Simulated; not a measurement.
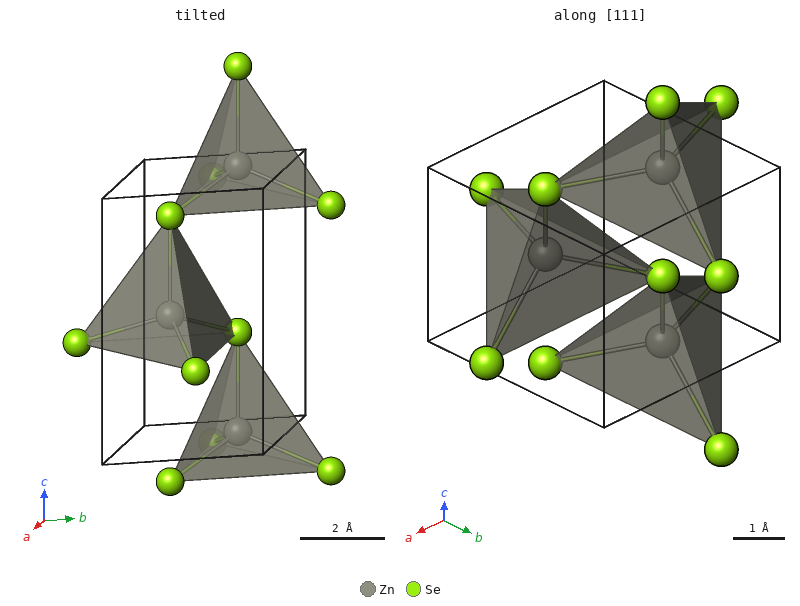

Shown here is a polyhedral view of the crystal, taken slightly off an axis and along [111]. Thin lines show the conventional unit cell, with boundary atoms drawn in all their periodic places. Some atoms of the next cells are drawn as well.

- Formula: ZnSe.
- It belongs to space group P6_3mc (No. 186) and has a primitive hexagonal lattice.
- Its structure type: wurtzite.
- Atoms per cell: 4 (2 Zn, 2 Se).
- The polyhedra are ZnSe4 tetrahedra; they share corners.
- Each Zn atom is coordinated by four Se in a tetrahedral arrangement at about 2.5 Å. Each Se is bonded to four Zn in a tetrahedral arrangement at about 2.5 Å.
- The bonds build a three-dimensional framework.

Provenance: a structure listed in the Materials Project, with elements exchanged, so it need not be a known form of the compound. Earlier steps of the study may have refined or changed the cell and positions. The program was used for an electronic-structure calculation on it.

Run time: the run behind this (4 atoms in its input, 2 SCF iterations) took 80 s of wall time on one thread of Intel Xeon at 2.5 GHz (Skylake/Cascade Lake), with a peak memory of 0.58 GiB. The host was shared, and the program was a development build.
